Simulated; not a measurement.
**Run report: SiO₂, geometry relaxation**

SiO₂ (I-42d, 6 atoms in the cell), computed with DFT, r2SCAN, plane-wave PAW, default files, scalar-relativistic, no spin polarisation.

The structure derives from a Materials Project entry. It belongs to a series of runs on one base structure; here: functional r2SCAN, ions relaxed at fixed cell.

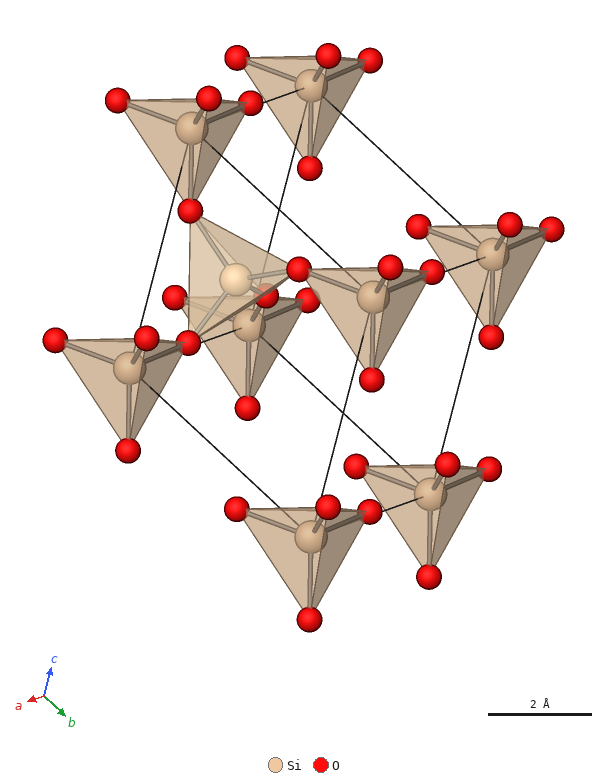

*The input geometry (polyhedral view of the cell of the calculation, seen slightly off an axis; polyhedra are completed across the faces of the cell).*

### Summary

| quantity | value |
| --- | --- |
| outcome | converged |
| space group (tolerance 0.01 Å) | I-42d (122) |
| electrons treated | 32 |
| free energy | −3560.1585 eV |
| Fermi energy | 3.612 eV |
| gap on the k-point mesh | 6.55 eV |
| pressure | 0.03 GPa |
| final volume | 89.74 Å³ |
| field gradient V_zz (10²¹ V/m²) | Si −0.0476, Si −0.0476, O 9.12, O 9.12, O 9.12, O 9.12 |
| largest force (length of the vector) at the end | 0.007 eV/Å |
| final cell | a = 5.063 Å, b = 5.063 Å, c = 5.063 Å, α = 121.42°, β = 121.42°, γ = 87.56° |
| hardware | 1 thread of Arm Neoverse V2, 24 GiB of memory available, shared host |
| wall time | 74 s |
| peak memory | 0.71 GiB |

The program warns: the SCF threshold is looser than advised for the printed stress.

### The input
```yaml
crystal:
  lattice:
    - [-2.4772904627, 2.4772904627, 3.6556712422]
    - [2.4772904627, -2.4772904627, 3.6556712422]
    - [2.4772904627, 2.4772904627, -3.6556712422]
  atoms:
    - { symbol: Si, position: [0.0, 0.0, 0.0] }
    - { symbol: Si, position: [0.75, 0.25, 0.5] }
    - { symbol: O, position: [0.375, 0.22178613, 0.34678613] }
    - { symbol: O, position: [0.97178613, 0.625, 0.84678613] }
    - { symbol: O, position: [0.77821387, 0.125, 0.15321387] }
    - { symbol: O, position: [0.875, 0.02821387, 0.65321387] }
kpoints:
  mp_grid: { grid: [9, 9, 9] }
scf:
  occupations: { method: fermi_dirac, width: 0.01 }
hamiltonian:
  xc: r2scan
  pseudopotentials: { kind: paw }
output:
  forces: true
  stress: true
  populations: true
  efg: { quadrupole_moments_barn: { O: -0.02558 }, contact_densities: true }
  write_density: true
  write_potential: true
  elf: true
  volumetric_format: npy
relax:
  f_tol: 0.02
  max_steps: 60
```

Command:
```bash
dft run input.yaml --threads 1 --pin off --max-ram 3072MiB --backend cpu --events-out ev --progress --plain --runs-dir out
```

### The program's output
```
Warning: output.stress: scf.convergence.dr2_threshold = 1e-7 eV (the SCF's general default) is looser than the 6e-10 eV advised for a printed stress (1e-10 eV for each atom of the cell: 6). What an SCF threshold leaves in a stress goes as its square root, and in the free energy as the threshold itself, and one threshold admits the most on a small cell: of the crystals measured, under no hybrid functional and no lock of the moments, on runs that ended without the residual-converged pass, on stresses that held no estimate of that error, the worst erred by over 100 MPa in a component at 1e-7 eV an atom and by under 5 at 1e-10. Every solve of this run answers to scf.convergence.dr2_threshold, and the tensor of one is reported: a single SCF on the reported geometry and on this run's grids (its basis.xc_grid and basis.ecutrho_ratio typed), with scf.convergence.dr2_threshold at 6e-10 eV or tighter, prints it and tightens no other solve. Else set scf.convergence.dr2_threshold to 6e-10 eV or tighter. The threshold is an SCF's pass mark: one that does not reach it within its budget of iterations ends unconverged, or closes short of it on a stop that the run arms, and scf.convergence.dr2_threshold's page says what that costs each kind of run
Engine: dft, aarch64-unknown-linux-gnu
Pseudopotentials: kind: paw
Pseudopotential: Si, paw, valence charge 4, recommended cutoff 500 eV (meta_gga), Si.paw
Pseudopotential: O, paw, valence charge 6, recommended cutoff 500 eV (meta_gga), O.paw
Functional definition: r2SCAN
  parameter k0 = 0.174
  parameter k1 = 0.065
  parameter a1 = 4.9479
  exchange = r2scan_x(k0 = k0, k1 = k1, a1 = a1)
  correlation = r2scan_c
Crystal: 6 atoms, lattice volume = 89.739 Å³
Basis set: ecut = 500 eV, 2269 PW (Γ), exchange–correlation on 160×160×160 points (64 copies of the dense FFT grid, shifted against one another)
Bands: 22, of which v1, the nominal top of the filled ones, is band 16 counted from 1 (15 counted from 0)
Symmetry: 8 space group operations
Space group: I-42d (ITA 122), of the structure as read, at distance tolerance 4.5e-5 Å
k-points: 75 of 729 (time reversal used)
Non-local potential: Si, projectors of the file, l = 0: 2, l = 1: 2, l = 2: 2
Non-local potential: O, projectors of the file, l = 0: 2, l = 1: 2, l = 2: 1
PAW form: soft (Blöchl's): semilocal exchange-correlation on the pseudo side does not see the compensation charge
PAW frozen core: Si, regenerated for the run's functional (the file was generated under x = pbe(κ = 0.804, μ = 0.2195149727645171), c = pbe(β = 0.06672455060314922))
PAW frozen core: O, regenerated for the run's functional (the file was generated under x = pbe(κ = 0.804, μ = 0.2195149727645171), c = pbe(β = 0.06672455060314922))
PAW one-centre angular grid: Si, 302 points (default); XC on 160 Gauss nodes
PAW one-centre angular grid: O, 302 points (default); XC on 160 Gauss nodes
Initial density: superposition of atomic densities (neutral atoms: chi_scale 0, normalization atom), corrected by the library's trained network
Initial wavefunctions: pseudopotential atomic-orbital guess
Functional: x = r2scan, c = r2scan; τ floored in thin density (d = 2e-4 eV/Å³)
SCF iter   1: F=—  HF=-3559.991925 eV  |F-HF|=—  |Δ(HF+E_count)|=         —  Δρ=7.12e-3  dr2=4.53e-2  dr2_τ=5.34e-1  ethr=1.77e-3  ⟨swp⟩=7.2  Hψ=9916  notcnv=0
preconditioner: auto → none  [insulator: Δε(μ)=6.597 eV  Ē_g=17.894 eV  σ=0.010 eV  W_gap=1.00  n_scr=14 (ndim 8)  ℏωp=22.2 eV  f_vac=0.252  D(μ)=0.00/eV (n_scr^D=0)  ε∞_Penn≈2.5]
SCF iter   2: F=—  HF=-3560.158736 eV  |F-HF|=—  |Δ(HF+E_count)|=   1.67e-1  Δρ=4.39e-3  dr2=6.56e-3  dr2_τ=1.53e-3  ethr=1.41e-4  ⟨swp⟩=3.0  Hψ=4100  notcnv=0  defer=125
SCF iter   3: F=—  HF=-3560.158536 eV  |F-HF|=—  |Δ(HF+E_count)|=   1.99e-4  Δρ=1.55e-3  dr2=1.08e-3  dr2_τ=1.13e-4  ethr=2.05e-5  ⟨swp⟩=3.0  Hψ=3050  notcnv=0  defer=125
SCF iter   4: F=—  HF=-3560.158512 eV  |F-HF|=—  |Δ(HF+E_count)|=   2.41e-5  Δρ=2.15e-4  dr2=2.87e-5  dr2_τ=2.62e-6  ethr=3.36e-6  ⟨swp⟩=2.0  Hψ=2750  notcnv=0  defer=125
iter 5 did not close the SCF: its close was put off for the readings that it lacked (scf_convergence_deferred on its scf_iter line)
SCF iter   5: F=-3560.158505 eV  HF=-3560.158504 eV  |F-HF|=3.07e-7  |Δ(HF+E_count)|=   7.91e-6  Δρ=4.72e-5  dr2=1.15e-6  dr2_τ=1.07e-7  ethr=8.98e-8  ⟨swp⟩=2.0  Hψ=2711  notcnv=0  defer=125
SCF iter   6: F=-3560.158505 eV  HF=-3560.158505 eV  |F-HF|=6.90e-9  |Δ(HF+E_count)|=   5.13e-7  Δρ=1.01e-5  dr2=6.30e-8  dr2_τ=2.55e-9  ethr=3.59e-9  ⟨swp⟩=7.0  Hψ=11169  notcnv=0
SCF 1 converged in 6 iterations: F = -3560.158505 eV  dr2 = 6.30e-8
  greatest PAW one-centre occupation: 0.869 electrons in one spin orbital (limit 2), on the O atom at site 5 (counted from 0), in its partial waves of l = 0
relax step   1: F+E_penalty+E_count = -3560.15850481 eV  Δ(F+E_penalty+E_count) = +0.000e0 eV  max|allowed force component| = 6.962e-3 eV/Å  Δτ_max = 0.0000 Å  (6 SCF iters, dr2 threshold 1.00e-5 eV, accepted)
Initial density: handed on by an earlier stage of this run
Initial wavefunctions: those handed on with the density
iter 1 solved again at ethr=1.97e-10 eV; its pass at ethr=3.10e-3 eV (dr2=6.31e-8 eV) is discarded
SCF iter   1: F=—  HF=-3560.158505 eV  |F-HF|=—  |Δ(HF+E_count)|=         —  Δρ=1.01e-5  dr2=6.30e-8  dr2_τ=2.55e-9  ethr=1.97e-10  ⟨swp⟩=1.0  Hψ=5113  notcnv=0  defer=125
preconditioner: auto → none  [insulator: Δε(μ)=6.546 eV  Ē_g=17.811 eV  σ=0.010 eV  W_gap=1.00  n_scr=14 (ndim 8)  ℏωp=22.2 eV  f_vac=0.254  D(μ)=0.00/eV (n_scr^D=0)  ε∞_Penn≈2.5]
SCF iter   2: F=-3560.158505 eV  HF=-3560.158505 eV  |F-HF|=6.94e-9  |Δ(HF+E_count)|=   1.51e-8  Δρ=5.75e-6  dr2=9.65e-9  dr2_τ=2.52e-9  ethr=1.97e-10  ⟨swp⟩=8.0  Hψ=9761  notcnv=0
SCF 2 converged in 2 iterations: F = -3560.158505 eV  dr2 = 9.65e-9
relax step   2: F+E_penalty+E_count = -3560.15850482 eV  Δ(F+E_penalty+E_count) = -1.516e-8 eV  max|allowed force component| = 6.989e-3 eV/Å  Δτ_max = 0.0000 Å  (2 SCF iters, accepted)
NSCF: frozen V_eff on 75 k-points
the band table was solved once a step of the walk had ended and its energy, with any forces and stress, was formed, with the checks that follow a solve (10110 applications of the Hamiltonian). They found nothing against the state; the energy, forces and stress were not computed again (output.eigenvalues in the input reference)
iter 1 solved again at ethr=3.01e-11 eV; its pass at ethr=3.10e-3 eV (dr2=9.64e-9 eV) is discarded
SCF iter   1: F=—  HF=-3560.158505 eV  |F-HF|=—  |Δ(HF+E_count)|=         —  Δρ=5.75e-6  dr2=9.65e-9  dr2_τ=2.52e-9  ethr=3.01e-11  ⟨swp⟩=1.0  Hψ=7891  notcnv=0
preconditioner: auto → none  [insulator: Δε(μ)=6.546 eV  Ē_g=17.810 eV  σ=0.010 eV  W_gap=1.00  n_scr=14 (ndim 8)  ℏωp=22.2 eV  f_vac=0.254  D(μ)=0.00/eV (n_scr^D=0)  ε∞_Penn≈2.6]
SCF iter   2: F=-3560.158505 eV  HF=-3560.158505 eV  |F-HF|=2.16e-9  |Δ(HF+E_count)|=   6.20e-9  Δρ=2.54e-6  dr2=2.43e-9  dr2_τ=3.19e-10  ethr=3.01e-11  ⟨swp⟩=7.2  Hψ=8861  notcnv=0
SCF 3 converged in 2 iterations: F = -3560.158505 eV  dr2 = 2.43e-9
```

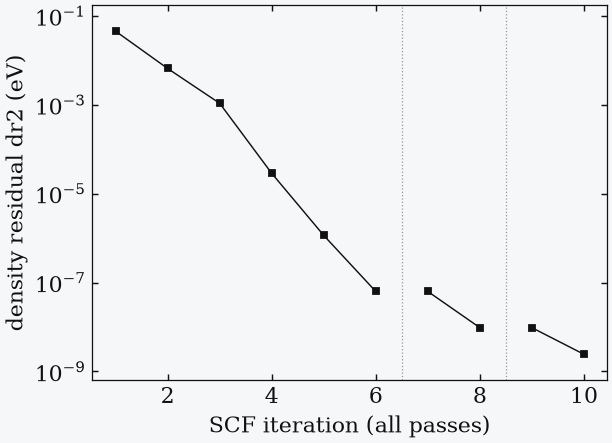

*Convergence of the self-consistent field: density residual dr2 against the SCF iteration. Dotted lines part the SCF passes that the log prints in full.*

```
NSCF: frozen V_eff on 75 k-points
the band table was solved once a step of the walk had ended and its energy, with any forces and stress, was formed, with the checks that follow a solve (8581 applications of the Hamiltonian). They found nothing against the state; the energy, forces and stress were not computed again (output.eigenvalues in the input reference)
SCF converged after 2 iterations
Free energy (F): -3560.158505 eV
Harris-Foulkes:  -3560.158505 eV  (|F-HF|=2.16e-9)
Internal energy: -3560.158505 eV  (E = F + TS)
E sigma→0 (E₀):  -3560.158505 eV
Fermi energy:    3.612091 eV
--- Per-component energies (eV) ---
  E_band       = -212.269759
  E_kinetic    = 810.234401
  E_local      = -2349.376021  (includes V_loc(G=0)·N_el)
  E_nonlocal   = 236.037307
  E_hartree    = 873.099018
  E_xc         = -400.046954
  E_vxc        = -529.737041  (∫ρ·V_xc dr)
  E_paw        = -1683.822693  (= ΣΔE_a)
  E_vpaw       = -159.138691  (= ΣTr[D̂ρ^β])
  E_aug_tail   = 0.004152  (compensation charges beyond the density's cutoff)
  E_vtau       = 33.508790  (kinetic-family band-sum trace: ∫τ·v_τ [+ j·A + Jᵃ·Aᵃ] dr)
  E_ewald      = -1046.007085
  E_core_change = -0.280630  (= ΣΔE_core)
  E_smearing   = -0.000000  (= −TS)
  E_closure    = 0.000000  (closes the sum)
  Σ components = -3560.158505   (vs F -3560.158505, Δ=0.00e0)
--- Forces (eV/Å), atoms counted from 1 ---
  atom   1  Si     0.00000000    -0.00000000    -0.00000000
  atom   2  Si     0.00000000     0.00000000    -0.00000000
  atom   3  O      0.00695775    -0.00000000     0.00000000
  atom   4  O     -0.00000000     0.00695775     0.00000000
  atom   5  O     -0.00000000    -0.00695775    -0.00000000
  atom   6  O     -0.00695775     0.00000000     0.00000000
  max |Σ_I F_I| component: 2.78e-17 eV/Å
--- Stress (GPa, compression-positive) ---
        0.017983       0.000000       0.000000
        0.000000       0.017983       0.000000
        0.000000       0.000000       0.052459
  P = ⅓ Tr σ = 0.0295 GPa (0.295 kbar)
--- PAW observables at the nuclei: V_zz in 10²¹ V/m², potentials from the cell's mean, atoms counted from 1 ---
  atom   1  Si V_zz =    -0.047559   η = 0.0000   by run symmetry: allowed
            electrostatic potential = -1352.496577 V   contact ρ = 12779.714441 e/Å³
  atom   2  Si V_zz =    -0.047559   η = 0.0000   by run symmetry: allowed
            electrostatic potential = -1352.496577 V   contact ρ = 12779.714441 e/Å³
  atom   3  O  V_zz =    +9.123024   η = 0.1665   by run symmetry: allowed   C_q = -5.6428 MHz
            electrostatic potential = -617.611441 V   contact ρ = 2148.403014 e/Å³
  atom   4  O  V_zz =    +9.123024   η = 0.1665   by run symmetry: allowed   C_q = -5.6428 MHz
            electrostatic potential = -617.611441 V   contact ρ = 2148.403014 e/Å³
  atom   5  O  V_zz =    +9.123024   η = 0.1665   by run symmetry: allowed   C_q = -5.6428 MHz
            electrostatic potential = -617.611441 V   contact ρ = 2148.403014 e/Å³
  atom   6  O  V_zz =    +9.123024   η = 0.1665   by run symmetry: allowed   C_q = -5.6428 MHz
            electrostatic potential = -617.611441 V   contact ρ = 2148.403014 e/Å³
--- Band table (eV; the first three rows and the last of 75) ---
  k-point 0: bands = ["-19.8501", "-17.8040", "-17.8040", "-17.7446", "-8.9493", "-5.2489", "-5.2489", "-4.9815", "-2.2520", "-1.8168", "-1.2867", "-1.2867", "-1.2350", "-0.3662", "0.3334", "0.3334", "6.8792", "10.0599", "12.0232", "12.0427", "12.0427", "13.1880"]
  k-point 1: bands = ["-19.7997", "-17.8835", "-17.8069", "-17.7506", "-8.8232", "-5.3622", "-5.1857", "-4.9104", "-2.2832", "-1.7734", "-1.4394", "-1.2951", "-1.2788", "-0.3435", "0.2943", "0.2960", "7.1474", "10.2310", "11.5036", "11.8826", "12.5688", "12.8970"]
  k-point 2: bands = ["-19.6517", "-18.1024", "-17.8135", "-17.7673", "-8.4674", "-5.6493", "-5.0135", "-4.7694", "-2.3720", "-1.7642", "-1.6686", "-1.4208", "-1.2865", "-0.3223", "0.1909", "0.2025", "7.8664", "10.6584", "11.1548", "11.5252", "12.6350", "12.8666"]
  k-point 74: bands = ["-18.9622", "-18.9031", "-17.8358", "-17.8330", "-6.8801", "-6.7421", "-4.6824", "-4.6423", "-2.3218", "-2.1603", "-1.8308", "-1.5838", "-1.1846", "-1.0836", "-0.0498", "0.0195", "10.0179", "10.0392", "11.2562", "11.4660", "12.7731", "13.0443"]
--- Relaxed structure (2 steps of the walk, 2 accepted, 0 SCFs on fresh bases) ---
  F+E_penalty+E_count = -3560.15850482 eV   max|allowed force component| = 6.989e-3 eV/Å
  atoms:
    - { symbol: Si, position: [0.0, 0.0, 0.0] }
    - { symbol: Si, position: [0.75, 0.25, 0.5] }
    - { symbol: O, position: [0.375, 0.22178613000000003, 0.34678613] }
    - { symbol: O, position: [0.9717861299999999, 0.625, 0.84678613] }
    - { symbol: O, position: [0.7782138700000001, 0.12499999999999994, 0.15321386999999997] }
    - { symbol: O, position: [0.875, 0.028213870000000016, 0.65321387] }
--- Löwdin populations: 6 sites ---
  site symbol       q [e]
     0     Si      2.1170
     1     Si      2.1170
     2      O      6.8315
     3      O      6.8315
     4      O      6.8315
     5      O      6.8315
  spilling = 0.013752 (of n_electrons = 32.000000)
```

### File populations.tsv
```
# site	symbol	l	j	q
# orbitals = lowdin
# n_electrons = 32.000000
# spilling = 0.013752
0	Si	0_3S	-	0.658617
0	Si	1_3P	-	1.458349
1	Si	0_3S	-	0.658617
1	Si	1_3P	-	1.458349
2	O	0_2S	-	1.604815
2	O	1_2P	-	5.226684
3	O	0_2S	-	1.604815
3	O	1_2P	-	5.226684
4	O	0_2S	-	1.604815
4	O	1_2P	-	5.226684
5	O	0_2S	-	1.604815
5	O	1_2P	-	5.226684
```

### File rho_z.tsv
```
# z_ang	rho[e/angstrom^3]
# format = dft-planar-average/11
# lattice	-2.477290463	2.477290463	3.655671242
# lattice	2.477290463	-2.477290463	3.655671242
# lattice	2.477290463	2.477290463	-3.655671242
# sites	6
# site	14	0.000000000	0.000000000	0.000000000
# site	14	0.000000000	2.477290463	1.827835621
# site	8	0.479534714	1.238645231	0.913917811
# site	8	1.238645231	2.956825176	2.741753432
# site	8	-1.238645231	1.997755749	2.741753432
# site	8	-0.479534714	3.715935694	0.913917811
0.000000	2.531907e-1
0.126585	2.617955e-1
0.253169	2.848922e-1
0.379754	3.160656e-1
0.506339	3.483584e-1
0.632923	3.762467e-1
0.759508	3.966445e-1
0.886092	4.093603e-1
1.012677	4.162505e-1
1.139262	4.194812e-1
1.265846	4.204166e-1
1.392431	4.194812e-1
1.519016	4.162505e-1
1.645600	4.093603e-1
1.772185	3.966445e-1
1.898769	3.762467e-1
2.025354	3.483584e-1
2.151939	3.160656e-1
2.278523	2.848922e-1
2.405108	2.617955e-1
2.531693	2.531907e-1
2.658277	2.617955e-1
2.784862	2.848922e-1
2.911446	3.160656e-1
3.038031	3.483584e-1
3.164616	3.762467e-1
3.291200	3.966445e-1
3.417785	4.093603e-1
3.544370	4.162505e-1
3.670954	4.194812e-1
3.797539	4.204166e-1
3.924123	4.194812e-1
4.050708	4.162505e-1
4.177293	4.093603e-1
4.303877	3.966445e-1
4.430462	3.762467e-1
4.557047	3.483584e-1
4.683631	3.160656e-1
4.810216	2.848922e-1
4.936800	2.617955e-1
```

### Trajectory as extended XYZ (Å, eV, eV/Å), 2 frames, from step=1 to step=2
```
6
Lattice="-2.4773 2.4773 3.6557 2.4773 -2.4773 3.6557 2.4773 2.4773 -3.6557" Properties=species:S:1:pos:R:3:forces:R:3 step=1 energy=-3560.15850
Si    0.0000    0.0000    0.0000    0.0000   0.0000   0.0000
Si    0.0000    2.4773    1.8278    0.0000   0.0000   0.0000
O     0.4795    1.2386    0.9139    0.0070   0.0000   0.0000
O     1.2386    2.9568    2.7418    0.0000   0.0070   0.0000
O    -1.2386    1.9978    2.7418    0.0000  -0.0070   0.0000
O    -0.4795    3.7159    0.9139   -0.0070   0.0000   0.0000
6
Lattice="-2.4773 2.4773 3.6557 2.4773 -2.4773 3.6557 2.4773 2.4773 -3.6557" Properties=species:S:1:pos:R:3:forces:R:3 step=2 energy=-3560.15850
Si    0.0000    0.0000    0.0000    0.0000   0.0000   0.0000
Si    0.0000    2.4773    1.8278    0.0000   0.0000   0.0000
O     0.4795    1.2386    0.9139    0.0070   0.0000   0.0000
O     1.2386    2.9568    2.7418    0.0000   0.0070   0.0000
O    -1.2386    1.9978    2.7418    0.0000  -0.0070   0.0000
O    -0.4795    3.7159    0.9139   -0.0070   0.0000   0.0000
```

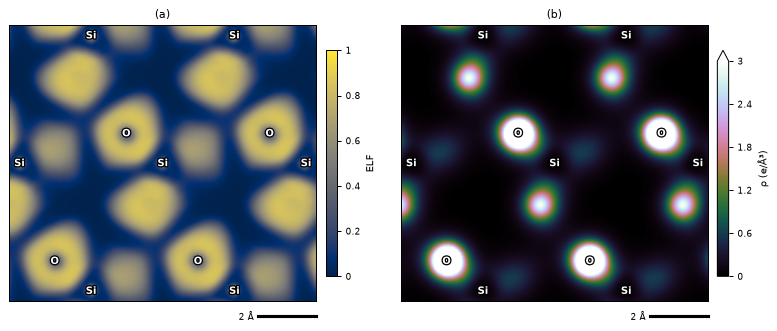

*(a) electron localisation function; (b) valence electron density on the (101) plane of the conventional cell.*

Atoms in the plane: Si and O. Si–O (1.61 Å): the density is about 1.3 e/Å³ at the midpoint; the ELF peaks at about 0.85 between the atoms, which marks a polar covalent bond. Away from the nuclei the density in this plane falls to 0.004 e/Å³ at its lowest. The fields are those of the smooth PAW valence density.

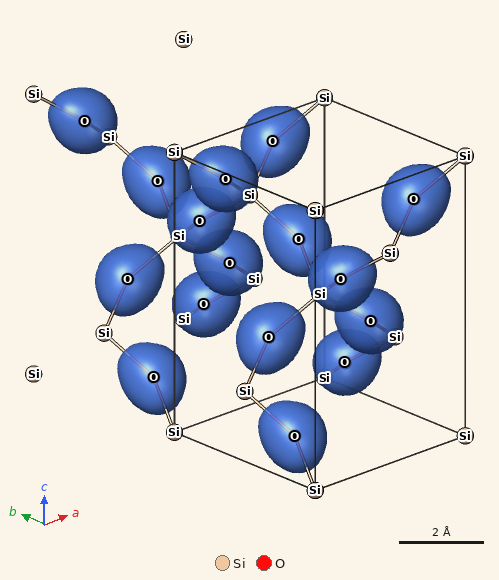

*Isosurface of the valence charge density (pseudo) at 0.8 e/Å³ (blue), seen at an oblique angle. Sticks mark near contacts. The outline is the cell set on symmetry axes.*

At this value the density breaks into separate islands; it holds about 65 % of the electrons treated as valence. On the grid the lowest density along these lines, outside the cores, is 1.1 e/Å³ (Si–O, 1.61 Å).
